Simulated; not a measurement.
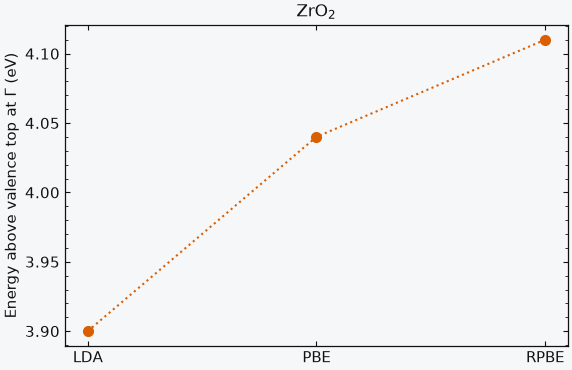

Lowest conduction level at Γ, counted from the valence-band top at Γ, by several methods on one cell of monoclinic ZrO$_{2}$, space group P2_1/c, 12 atoms in the cell; a = 5.15 Å, b = 5.20 Å, c = 5.32 Å, α = 90.00°, β = 99.16°, γ = 90.00°. All runs are without spin-orbit coupling and carry no moments. The cell is at 5 GPa in PBE. The smallest gap lies off these points.

```csv
method,program,Γ (eV)
LDA,unnamed code,3.90
PBE,unnamed code,4.04
RPBE,unnamed code,4.11
```

Question: What does r2SCAN give? It was run as: r2SCAN, built-in PAW, 5×5×5 k mesh, 500 eV cutoff, Fermi-Dirac smearing of 0.05 eV.

Answer: A meta-GGA of this kind opens the gap over the LDA and GGA values shown, the highest of which is 4.11 eV (RPBE) at Γ. r2SCAN gives 4.53 eV at Γ, which is +0.49 eV from PBE at Γ.

Question: How do the methods rank at Γ?

Answer: From low to high: LDA 3.90, PBE 4.04, RPBE 4.11, r2SCAN 4.53 eV.

Settings. LDA: JTH PAW LDA, 5×5×5 k mesh, 1380 eV cutoff, Fermi-Dirac smearing of 0.05 eV. PBE: built-in PAW, 7×7×7 k mesh, 420 eV cutoff, Fermi-Dirac smearing of 0.05 eV. RPBE: built-in PAW, 5×5×5 k mesh, 420 eV cutoff, Fermi-Dirac smearing of 0.05 eV.

These are four of the 10 methods that were run on this cell. LDA, GGA and most meta-GGA functionals understate gaps. RPBE and r2SCAN: the PAW data sets were made with another functional. Over all k points computed the smallest gap is 3.55 eV in LDA, 3.68 eV in PBE, 3.73 eV in RPBE and 4.17 eV in r2SCAN, and such a mesh can miss a smaller one.

Wall-clock times with 12 atoms in the input: PBE single point, 13 s on 2 threads; RPBE band structure, 20 s on 4 threads; r2SCAN band structure, 25 s on 4 threads; LDA band structure, 90 s on 2 threads. They ran on various Arm Neoverse and Intel Xeon processors. The times give a sense of scale, and aren't a controlled comparison. The hosts were shared, and the program was a development build.
